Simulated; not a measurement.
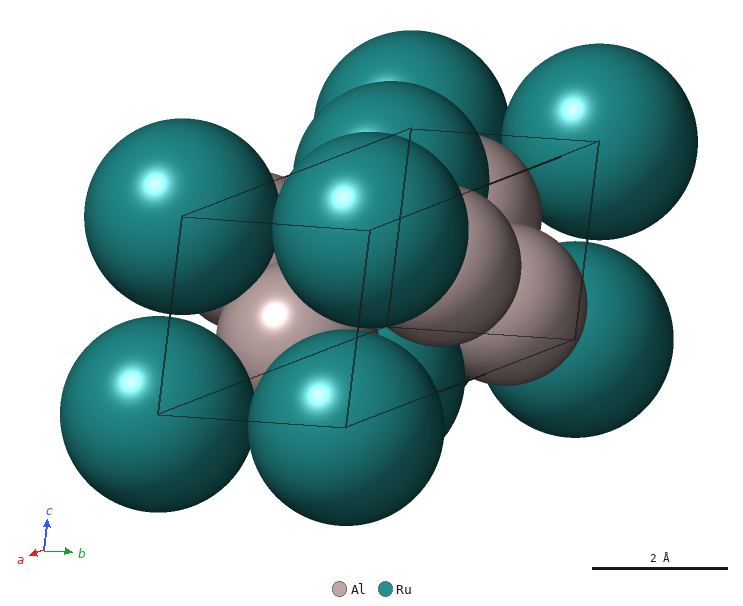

Space-filling drawing of the structure, looking slightly off an axis. The conventional unit cell is outlined; an atom on or near a face, edge or corner is repeated at each equivalent position.

Lattice: a = 8.62 Å, b = 3.04 Å, c = 2.98 Å, α = 90.00°, β = 107.81°, γ = 90.00°.

The composition is Al$_{2}$Ru.

### Which of the Bravais lattices applies?

Base-centred monoclinic.

### Name the space group.

C2/m (No. 12), with Al on 4i and Ru on 2a.

The structure comes from a structure listed in the Materials Project. The cell was then strained or its atoms displaced on purpose. A calculation with the program used it as input.

At this level of theory the cell isn't at rest (compressed, at 22 GPa), so its distances can differ from those at equilibrium, the more so the softer the solid.

Cost: the PBEsol single point behind this (3 atoms in its input) took 26 s of wall time on one thread (processor not recorded). The program was a development build.
